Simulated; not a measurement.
Geometry relaxation of TiW (part 3 of 3)

TiW (interface cell, 12 atoms in the cell); DFT r2SCAN, scalar-relativistic, plane waves, PAW, no spin polarisation; cutoff 500 eV, 11×11×2 k-mesh, Gaussian smearing of 0.1 eV. The structure derives from an entry of the Crystallography Open Database. It belongs to a series of runs on one base structure; here: coherent stack.

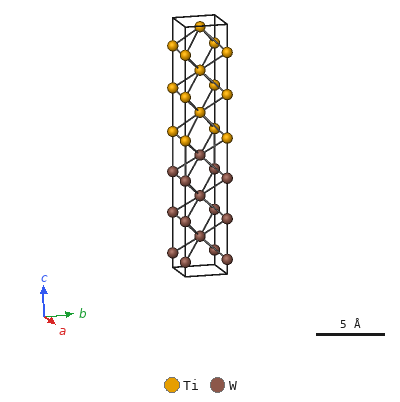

**Figure 1.** The geometry at step 3 of the log (ball-and-stick view of the reduced cell, seen slightly off an axis).

## Output, continued
```
  k-point 71: bands = ["-58.6289", "-58.6262", "-58.5376", "-58.5374", "-58.1120", "-58.1120", "-41.6994", "-41.6992", "-41.6155", "-41.6155", "-41.5803", "-41.5778", "-22.8397", "-22.8288", "-22.5561", "-22.5447", "-22.3666", "-22.2803", "-22.2668", "-22.1790", "-22.0864", "-22.0846", "-21.9289", "-21.9045", "-21.7185", "-21.7167", "-21.6200", "-21.6122", "-21.5836", "-21.5826", "-17.2319", "-17.2258", "-17.1297", "-17.1261", "-16.9820", "-16.9406", "-16.9327", "-16.8703", "-16.8485", "-16.8398", "-16.8239", "-16.8060", "-16.7929", "-16.7733", "-16.7345", "-16.7191", "-16.5834", "-16.5780", "11.4861", "11.5676", "12.7496", "12.7747", "13.7100", "13.9408", "14.0416", "14.0563", "14.0995", "14.3207", "14.4341", "14.4907", "14.8029", "14.8954", "14.9494", "14.9853", "15.4655", "15.5061", "15.6457", "15.7298", "16.1920", "16.1966", "16.4337", "16.4757", "16.4919", "16.4988", "16.5202", "16.5483", "16.7551", "16.7770", "17.1008", "17.1073", "17.2726", "17.2901", "17.7976", "17.8482", "19.1682", "19.3370", "19.8265", "19.9032", "20.0565", "20.1175", "20.3805", "20.3848", "20.3955", "20.4100"]
--- Relaxed structure (4 steps of the walk, 3 accepted, 1 SCFs on fresh bases) ---
  F+E_penalty+E_count = -77409.25415214 eV   max|allowed force component| = 1.701e-2 eV/Å   (the final SCF, on the basis selected at the relaxed cell)
  cell:  # Å, volume = 201.7314 Å³
    - [3.2517897406857292, 1.5142706084098696e-9, 9.923799353617455e-5]
    - [1.5142706084098696e-9, 3.2517897406857292, -9.923799353617455e-5]
    - [19.51132069420996, -19.51132069420996, 19.079006721136334]
  atoms:
    - { symbol: Ti, position: [0.36510214741565505, -0.36510214741565505, 0.022454208410869363] }
    - { symbol: Ti, position: [0.31939360653786164, -0.31939360653786164, 0.11343801810350797] }
    - { symbol: Ti, position: [0.31547596920842147, -0.31547596920842147, 0.1974189634255663] }
    - { symbol: Ti, position: [0.31350368119157745, -0.31350368119157745, 0.2810844281744339] }
    - { symbol: Ti, position: [0.3095860438621383, -0.3095860438621383, 0.36506537349649215] }
    - { symbol: Ti, position: [0.2638775029843443, -0.2638775029843443, 0.4560491831891308] }
    - { symbol: W, position: [0.27881249034126565, -0.27881249034126565, 0.5368861745181717] }
    - { symbol: W, position: [0.30250330089467026, -0.30250330089467026, 0.6162516790985993] }
    - { symbol: W, position: [0.30214502401163834, -0.30214502401163834, 0.6996441908492291] }
    - { symbol: W, position: [0.32683462638836147, -0.32683462638836147, 0.7788592007507711] }
    - { symbol: W, position: [0.3264763495053291, -0.32647634950533, 0.8622517125014009] }
    - { symbol: W, position: [0.35016716005873594, -0.35016716005873594, 0.9416172170818286] }
--- Löwdin populations: 12 sites ---
  site symbol       q [e]
     0     Ti     11.7521
     1     Ti     11.8141
     2     Ti     11.8769
     3     Ti     11.8769
     4     Ti     11.8141
     5     Ti     11.7521
     6      W     13.9678
     7      W     13.8347
     8      W     13.8550
     9      W     13.8550
    10      W     13.8347
    11      W     13.9678
  spilling = 0.011532 (of n_electrons = 156.000000)
```

## File populations.tsv
```
# site	symbol	l	j	q
# orbitals = lowdin
# n_electrons = 156.000000
# spilling = 0.011532
0	Ti	0_3S	-	1.923940
0	Ti	0_4S	-	0.904762
0	Ti	1_3P	-	5.989676
0	Ti	2_3D	-	2.933674
1	Ti	0_3S	-	1.924576
1	Ti	0_4S	-	0.923832
1	Ti	1_3P	-	5.989301
1	Ti	2_3D	-	2.976429
2	Ti	0_3S	-	1.919802
2	Ti	0_4S	-	0.929202
2	Ti	1_3P	-	5.987292
2	Ti	2_3D	-	3.040602
3	Ti	0_3S	-	1.919802
3	Ti	0_4S	-	0.929202
3	Ti	1_3P	-	5.987292
3	Ti	2_3D	-	3.040602
4	Ti	0_3S	-	1.924576
4	Ti	0_4S	-	0.923832
4	Ti	1_3P	-	5.989301
4	Ti	2_3D	-	2.976429
5	Ti	0_3S	-	1.923940
5	Ti	0_4S	-	0.904762
5	Ti	1_3P	-	5.989676
5	Ti	2_3D	-	2.933674
6	W	0_5S	-	1.963193
6	W	0_6S	-	0.918843
6	W	1_5P	-	5.985578
6	W	2_5D	-	5.100182
7	W	0_5S	-	1.965168
7	W	0_6S	-	0.900116
7	W	1_5P	-	5.988710
7	W	2_5D	-	4.980703
8	W	0_5S	-	1.965237
8	W	0_6S	-	0.909168
8	W	1_5P	-	5.988267
8	W	2_5D	-	4.992284
9	W	0_5S	-	1.965237
9	W	0_6S	-	0.909168
9	W	1_5P	-	5.988267
9	W	2_5D	-	4.992284
10	W	0_5S	-	1.965168
10	W	0_6S	-	0.900116
10	W	1_5P	-	5.988710
10	W	2_5D	-	4.980703
11	W	0_5S	-	1.963193
11	W	0_6S	-	0.918843
11	W	1_5P	-	5.985578
11	W	2_5D	-	5.100182
```

## Trajectory as extended XYZ (Å, eV, eV/Å), 5 frames, from step=1 to step=5
```
12
Lattice="3.2518 0.0000 0.0000 0.0000 3.2518 0.0000 19.5107 -19.5107 19.0792" Properties=species:S:1:pos:R:3:forces:R:3 step=1 energy=-77409.17347 pressure_GPa=-5.87
Ti    1.6259   -1.6259    0.5000   -0.0006   0.0006  -0.6753
Ti    3.2518   -3.2518    2.1259    0.0010  -0.0010   0.2989
Ti    4.8777   -4.8777    3.7518   -0.0007   0.0007   0.0202
Ti    6.5036   -6.5036    5.3777    0.0007  -0.0007  -0.0202
Ti    8.1295   -8.1295    7.0036   -0.0010   0.0010  -0.2989
Ti    9.7554   -9.7554    8.6295    0.0006  -0.0006   0.6753
W    11.3813  -11.3813   10.2194    0.0009  -0.0009   0.0828
W    13.0072  -13.0072   11.7734   -0.0015   0.0015  -0.5895
W    14.6331  -14.6331   13.3274    0.0001  -0.0001   0.3843
W    16.2589  -16.2589   14.8813   -0.0001   0.0001  -0.3843
W    17.8848  -17.8848   16.4353    0.0015  -0.0015   0.5895
W    19.5107  -19.5107   17.9893   -0.0009   0.0009  -0.0828
12
Lattice="3.2518 0.0000 -0.0002 0.0000 3.2518 0.0002 19.5096 -19.5096 18.7747" Properties=species:S:1:pos:R:3:forces:R:3 step=2 energy=-77408.85869 pressure_GPa=0.40 accepted=F
Ti    1.6258   -1.6258    0.3014   -0.0013   0.0013   1.4371
Ti    3.2519   -3.2519    2.0747    0.0004  -0.0004  -0.0296
Ti    4.8774   -4.8774    3.6880    0.0008  -0.0008   0.0194
Ti    6.5033   -6.5033    5.2955   -0.0008   0.0008  -0.0194
Ti    8.1288   -8.1288    6.9088   -0.0004   0.0004   0.0296
Ti    9.7549   -9.7549    8.6821    0.0013  -0.0013  -1.4371
W    11.3807  -11.3807   10.1237   -0.0005   0.0005  -0.9245
W    13.0061  -13.0061   11.5184    0.0012  -0.0012   2.0508
W    14.6322  -14.6322   13.1497   -0.0003   0.0003   0.0901
W    16.2582  -16.2582   14.6085    0.0003  -0.0003  -0.0901
W    17.8842  -17.8842   16.2398   -0.0012   0.0012  -2.0508
W    19.5096  -19.5096   17.6345    0.0005  -0.0005   0.9245
12
Lattice="3.2518 0.0000 -0.0000 0.0000 3.2518 0.0000 19.5106 -19.5106 19.0838" Properties=species:S:1:pos:R:3:forces:R:3 step=3 energy=-77409.25196 pressure_GPa=-5.21
Ti    1.6257   -1.6257    0.4342   -0.0007   0.0007  -0.0814
Ti    3.2519   -3.2519    2.1512    0.0004  -0.0004   0.0733
Ti    4.8776   -4.8776    3.7628    0.0001  -0.0001   0.0038
Ti    6.5036   -6.5036    5.3689   -0.0001   0.0001  -0.0038
Ti    8.1293   -8.1293    6.9804   -0.0004   0.0004  -0.0733
Ti    9.7554   -9.7554    8.6974    0.0007  -0.0007   0.0814
W    11.3813  -11.3813   10.2439    0.0008  -0.0008   0.0507
W    13.0070  -13.0070   11.7651   -0.0010   0.0010  -0.0973
W    14.6329  -14.6329   13.3516    0.0004  -0.0004  -0.0053
W    16.2589  -16.2589   14.8638   -0.0004   0.0004   0.0053
W    17.8848  -17.8848   16.4504    0.0010  -0.0010   0.0973
W    19.5105  -19.5105   17.9715   -0.0008   0.0008  -0.0507
12
Lattice="3.2518 0.0000 0.0001 0.0000 3.2518 -0.0001 19.5113 -19.5113 19.0790" Properties=species:S:1:pos:R:3:forces:R:3 step=4 energy=-77409.25416 pressure_GPa=-5.07
Ti    1.6253   -1.6253    0.4285    0.0002  -0.0002   0.0161
Ti    3.2519   -3.2519    2.1643   -0.0003   0.0003   0.0143
Ti    4.8778   -4.8778    3.7666    0.0001  -0.0001   0.0079
Ti    6.5038   -6.5038    5.3629   -0.0001   0.0001  -0.0079
Ti    8.1296   -8.1296    6.9651    0.0003  -0.0003  -0.0143
Ti    9.7562   -9.7562    8.7010   -0.0002   0.0002  -0.0161
W    11.3820  -11.3820   10.2433    0.0005  -0.0005   0.0052
W    13.0076  -13.0076   11.7575   -0.0003   0.0003   0.0172
W    14.6335  -14.6335   13.3486    0.0001  -0.0001   0.0085
W    16.2594  -16.2594   14.8599   -0.0001   0.0001  -0.0085
W    17.8853  -17.8853   16.4510    0.0003  -0.0003  -0.0172
W    19.5109  -19.5109   17.9652   -0.0005   0.0005  -0.0052
12
Lattice="3.2518 0.0000 0.0001 0.0000 3.2518 -0.0001 19.5113 -19.5113 19.0790" Properties=species:S:1:pos:R:3:forces:R:3 step=5 energy=-77409.25415 pressure_GPa=-5.07
Ti    1.6253   -1.6253    0.4285    0.0002  -0.0002   0.0158
Ti    3.2519   -3.2519    2.1643   -0.0003   0.0003   0.0141
Ti    4.8778   -4.8778    3.7666    0.0001  -0.0001   0.0080
Ti    6.5038   -6.5038    5.3629   -0.0001   0.0001  -0.0080
Ti    8.1296   -8.1296    6.9651    0.0003  -0.0003  -0.0141
Ti    9.7562   -9.7562    8.7010   -0.0002   0.0002  -0.0158
W    11.3820  -11.3820   10.2433    0.0005  -0.0005   0.0050
W    13.0076  -13.0076   11.7575   -0.0003   0.0003   0.0170
W    14.6335  -14.6335   13.3486    0.0001  -0.0001   0.0085
W    16.2594  -16.2594   14.8599   -0.0001   0.0001  -0.0085
W    17.8853  -17.8853   16.4510    0.0003  -0.0003  -0.0170
W    19.5109  -19.5109   17.9652   -0.0005   0.0005  -0.0050
```

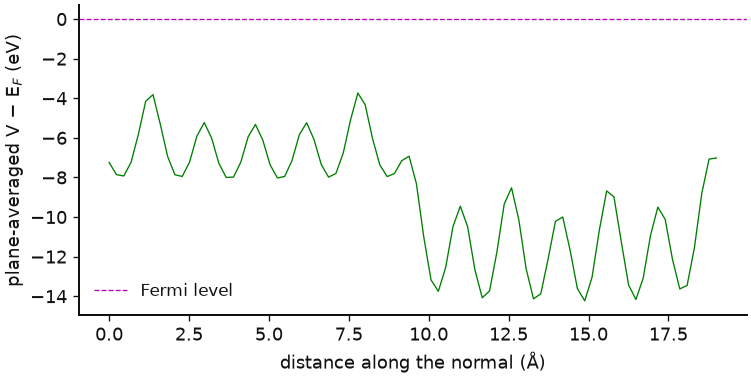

**Figure 2.** Plane average of the electrostatic potential energy of an electron across the cell, from the Fermi level.

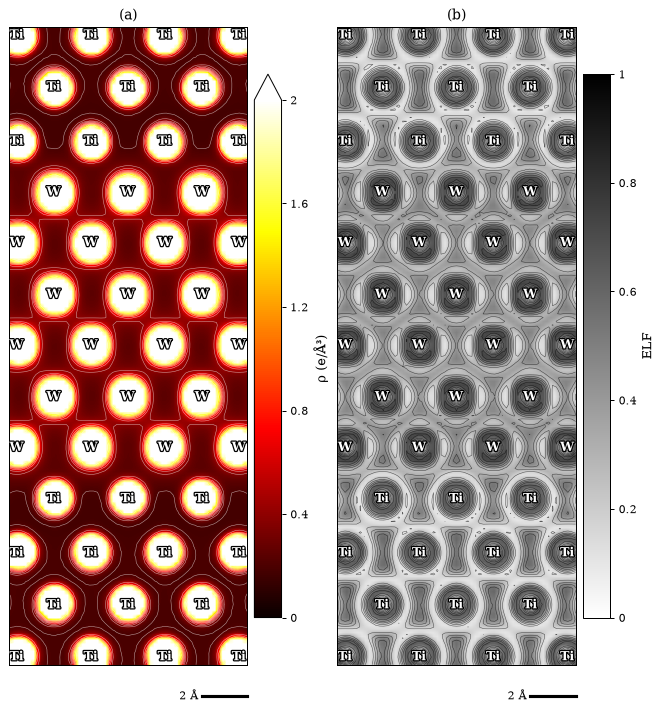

**Figure 3.** (a) valence electron density; (b) ELF on the (100) plane of the calculation cell. The section cuts through Ti and W sites. W–W (2.75 Å): ρ at the midpoint is about 0.41 e/Å³; the ELF is about 0.40 at the midpoint (no localised pair between them). Ti–W (2.77 Å): ρ at the midpoint is about 0.3 e/Å³; the ELF is about 0.30 at the midpoint (no localised pair between them). Ti–Ti (2.80 Å): ρ at the midpoint is about 0.19 e/Å³; the ELF is about 0.15 at the midpoint; no shared electron pair. W–W (2.80 Å): ρ is about 0.38 e/Å³ halfway; the ELF is about 0.35 at the midpoint; no localised pair between them. Ti–Ti (2.88 Å): ρ at the midpoint is about 0.17 e/Å³; the ELF is about 0.15 at the midpoint (no localised pair between them). Away from the nuclei the density in this plane falls to 0.17 e/Å³ at its lowest. The strong features right at Ti and W lie inside the PAW spheres (semicore, d or f shells) and say nothing about bonding. The fields are those of the smooth PAW valence density.

This output came from the following input.

## Input
```yaml
crystal:
  lattice:
    - [3.2517897422, 0.0, 0.0]
    - [0.0, 3.2517897422, 0.0]
    - [19.5107384533, -19.5107384533, 19.0792260113]
  atoms:
    - { symbol: Ti, position: [0.3427609171, -0.3427609171, 0.0262065138] }
    - { symbol: Ti, position: [0.3314524804, -0.3314524804, 0.1114245866] }
    - { symbol: Ti, position: [0.3201440436, -0.3201440436, 0.1966426594] }
    - { symbol: Ti, position: [0.3088356068, -0.3088356068, 0.2818607322] }
    - { symbol: Ti, position: [0.29752717, -0.29752717, 0.367078805] }
    - { symbol: Ti, position: [0.2862187333, -0.2862187333, 0.4522968778] }
    - { symbol: W, position: [0.2862187333, -0.2862187333, 0.5356302111] }
    - { symbol: W, position: [0.29752717, -0.29752717, 0.617078805] }
    - { symbol: W, position: [0.3088356068, -0.3088356068, 0.6985273989] }
    - { symbol: W, position: [0.3201440436, -0.3201440436, 0.7799759927] }
    - { symbol: W, position: [0.3314524804, -0.3314524804, 0.8614245866] }
    - { symbol: W, position: [0.3427609171, -0.3427609171, 0.9428731805] }
basis:
  ecutwfc: 500
kpoints:
  mp_grid: { grid: [11, 11, 2] }
hamiltonian:
  xc: r2scan
scf:
  occupations: { method: gaussian, width: 0.1 }
output:
  forces: true
  stress: true
  eigenvalues: true
  populations: true
  write_density: true
  write_potential: true
  elf: true
  volumetric_format: npy
relax:
  adjacent_minimum: "off"
  f_tol: 0.02
  max_steps: 70
  cell: { fix: [a, b, gamma], stress_tol: 0.15 }
```

Command:
```bash
dft run input.yaml --threads 4 --pin off --max-ram 10240MiB --backend cpu --events-out ev --progress --plain --runs-dir out
```

## Results in brief

| quantity | value |
| --- | --- |
| outcome | converged |
| electrons treated | 156 |
| free energy | −77409.2542 eV |
| Fermi energy | 17.130 eV |
| gap on the k-point mesh | none (metallic) |
| final volume | 201.73 Å³ |
| largest force (length of the vector) at the end | 0.017 eV/Å |
| hardware | 4 threads of Arm Neoverse V2, 24 GiB of memory available, shared host |
| wall time | 4.6 min (CPU time 18 min) |
| peak memory | 2.1 GiB |

Warnings of the run: the k-point mesh lowers the symmetry that the run can use. Spin–orbit coupling is left out, which matters for W.
